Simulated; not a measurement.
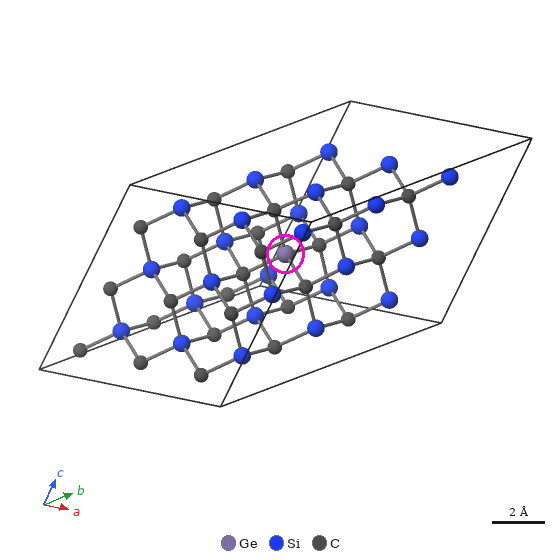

This ball-and-stick model is shown from a general direction. The supercell is drawn as a box. The host is SiC, in a cell of 54 sites, and the cell is neutral. A ring marks the defect's site.

### Describe the defect.

Germanium on a silicon site (a substitutional impurity). It is bonded to four C in a tetrahedral arrangement at about 2.0 Å.

The atoms were relaxed in the host's cell with DFT PBE, scalar-relativistic, plane waves, PAW.

Cost: the PBE relaxation behind this (54 atoms in its input) needed 16 s of wall time on 8 threads of Arm Neoverse V2, with a peak memory of 1.8 GiB. The machine was shared, so the time is rough. The program was a development build.
